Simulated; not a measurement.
# MoSi2: 5 runs along one coordinate

System: MoSi2 (I4/mmm, 3 atoms in the cell).
Method: DFT PBEsol, scalar-relativistic, plane waves, PAW, no spin polarisation.

The 5 runs differ only in the geometry, by a strain of the cell at fixed fractional positions. Against run 3, the strain is εzz = η. The structure derives from an entry of the Crystallography Open Database.

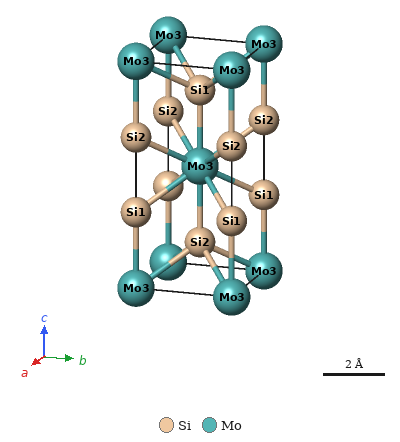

Figure 1. The structure of run 3 (ball-and-stick view of the cell 2 times as large as that of the calculation, set on its symmetry axes, seen slightly off an axis; atoms are numbered from 1 in the order of the input). An atom can appear more than once, as a periodic image.

**Input of run 3**
```yaml
crystal:
  lattice:
    - [-1.6747868345, 1.6747868345, 3.910692]
    - [1.6747868345, -1.6747868345, 3.910692]
    - [1.6747868345, 1.6747868345, -3.910692]
  atoms:
    - { symbol: Si, position: [0.3350596655, 0.3350596655, 0.0] }
    - { symbol: Si, position: [0.6649403345, 0.6649403345, 0.0] }
    - { symbol: Mo, position: [0.0, 0.0, 0.0] }
basis:
  ecutwfc: 420
kpoints:
  mp_grid: { grid: [20, 20, 20] }
hamiltonian:
  xc: pbesol
scf:
  occupations: { method: gaussian, width: 0.15 }
output:
  forces: true
  stress: true
  eigenvalues: true
```

Command:
```bash
dft run input.yaml --threads 2 --pin off --max-ram 5120MiB --backend cpu --events-out ev --progress --plain --runs-dir out
```

Lattice vectors (Å) and fractional positions of run 3:
```
  -1.674787    1.674787    3.910692
   1.674787   -1.674787    3.910692
   1.674787    1.674787   -3.910692
Si  0.335060  0.335060  0.000000
Si  0.664940  0.664940 -0.000000
Mo  0.000000  0.000000  0.000000
```

Run 4 differs from it as follows:
```diff
-    - [-1.6747868345, 1.6747868345, 3.910692]
-    - [1.6747868345, -1.6747868345, 3.910692]
-    - [1.6747868345, 1.6747868345, -3.910692]
+    - [-1.6747868345, 1.6747868345, 4.0084593]
+    - [1.6747868345, -1.6747868345, 4.0084593]
+    - [1.6747868345, 1.6747868345, -4.0084593]
```

**Results, with one run withheld**

```tsv
run	strain parameter η (%)	free energy per atom, from the lowest run given (meV)	pressure (GPa)
1	−5.0000	28.92	−5.29
2	−2.5000	0.00	−11.42
3	0.0000	2.85	−16.36
4	2.5000	?	?
5	5.0000	80.41	−23.43
```

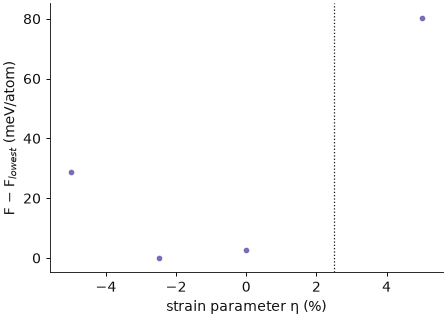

Figure 2. Free energy per atom of the runs given; the dotted line marks run 4.

Estimate the energy of run 4 from the others.

A quadratic polynomial in the coordinate, fitted to the 4 runs given, misses them by at most 1.71 meV per atom. With x = η + 0.6250, it reads F = −0.87425 + 2.5902 x + 2.1152 x² (meV per atom). At run 4 it gives 27.88 meV per atom, and the run itself gives 31.38. The fit has its minimum at η = −1.2373 %.

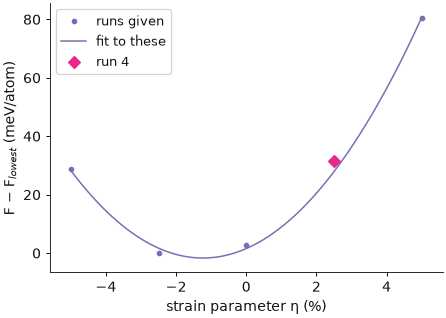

Figure 3. The fit and the withheld run.

**Output, shortened to warnings, some set-up lines, iterations and results (run 4)**
```
Basis set: ecut = 420 eV, 897 PW (Γ), exchange–correlation on 64×64×64 points (8 copies of the dense FFT grid, shifted against one another)
Symmetry: 16 space group operations
k-points: 641 of 8000
Initial density: superposition of atomic densities (neutral atoms: chi_scale 0, normalization atom), corrected by the library's trained network
[...]
SCF iter   1: F=—  HF=-6141.890436 eV  |F-HF|=—  |Δ(HF+E_count)|=         —  Δρ=4.24e-3  dr2=4.34e-3  ethr=1.77e-3  ⟨swp⟩=5.0  Hψ=52659  notcnv=0
SCF iter   2: F=—  HF=-6141.890143 eV  |F-HF|=—  |Δ(HF+E_count)|=   2.92e-4  Δρ=2.12e-3  dr2=9.60e-4  ethr=1.97e-5  ⟨swp⟩=1.8  Hψ=17402  notcnv=0
SCF iter   3: F=—  HF=-6141.890068 eV  |F-HF|=—  |Δ(HF+E_count)|=   7.57e-5  Δρ=6.76e-4  dr2=1.46e-4  ethr=4.37e-6  ⟨swp⟩=1.4  Hψ=11140  notcnv=0
SCF iter   4: F=—  HF=-6141.890040 eV  |F-HF|=—  |Δ(HF+E_count)|=   2.78e-5  Δρ=1.08e-4  dr2=4.42e-6  ethr=6.62e-7  ⟨swp⟩=2.8  Hψ=15744  notcnv=0
SCF iter   5: F=—  HF=-6141.890034 eV  |F-HF|=—  |Δ(HF+E_count)|=   5.48e-6  Δρ=1.79e-5  dr2=1.35e-7  ethr=2.01e-8  ⟨swp⟩=2.5  Hψ=13581  notcnv=0
SCF iter   6: F=-6141.890034 eV  HF=-6141.890034 eV  |F-HF|=5.23e-10  |Δ(HF+E_count)|=   7.49e-9  Δρ=2.88e-6  dr2=2.98e-9  ethr=4.55e-10  ⟨swp⟩=4.1  Hψ=31587  notcnv=0
SCF 1 converged in 6 iterations: F = -6141.890034 eV  dr2 = 2.98e-9
SCF converged after 6 iterations
Free energy (F): -6141.890034 eV
Harris-Foulkes:  -6141.890034 eV  (|F-HF|=5.23e-10)
Internal energy: -6141.887125 eV  (E = F + TS)
E sigma→0 (E₀):  -6141.888580 eV
Entropy (-TS):   -0.002909 eV (-0.970 meV/atom)
Fermi energy:    13.828611 eV
--- Per-component energies (eV) ---
  E_band       = -87.710765
  E_kinetic    = 521.541812
  E_local      = -1224.810200  (includes V_loc(G=0)·N_el)
  E_nonlocal   = 193.344596
  E_hartree    = 447.475521
  E_xc         = -292.718351
  E_vxc        = -323.474474  (∫ρ·V_xc dr)
  E_paw        = -4140.883575  (= ΣΔE_a)
  E_vpaw       = -149.263392  (= ΣTr[D̂ρ^β])
  E_aug_tail   = 0.000065  (compensation charges beyond the density's cutoff)
  E_ewald      = -1646.109414
  E_core_change = 0.272421  (= ΣΔE_core)
  E_smearing   = -0.002909  (= −TS)
  E_closure    = -0.000000  (closes the sum)
  Σ components = -6141.890034   (vs F -6141.890034, Δ=0.00e0)
--- Forces (eV/Å), atoms counted from 1 ---
  atom   1  Si     0.00000000    -0.00000000     0.20833598
  atom   2  Si     0.00000000    -0.00000000    -0.20833598
  atom   3  Mo    -0.00000000     0.00000000    -0.00000000
  max |Σ_I F_I| component: 4.16e-17 eV/Å
--- Stress (GPa, compression-positive) ---
      -21.805511       0.000000       0.000000
        0.000000     -21.805511      -0.000000
        0.000000       0.000000     -17.343664
  P = ⅓ Tr σ = -20.3182 GPa (-203.182 kbar)
```

Run times: 5 timed runs behind this (PBEsol single point; inputs of 3 atoms) took 8.6 to 9.1 s of wall time each (median 9 s), on 2 threads of Arm Neoverse V2. The hosts were shared, and the program was a development build.
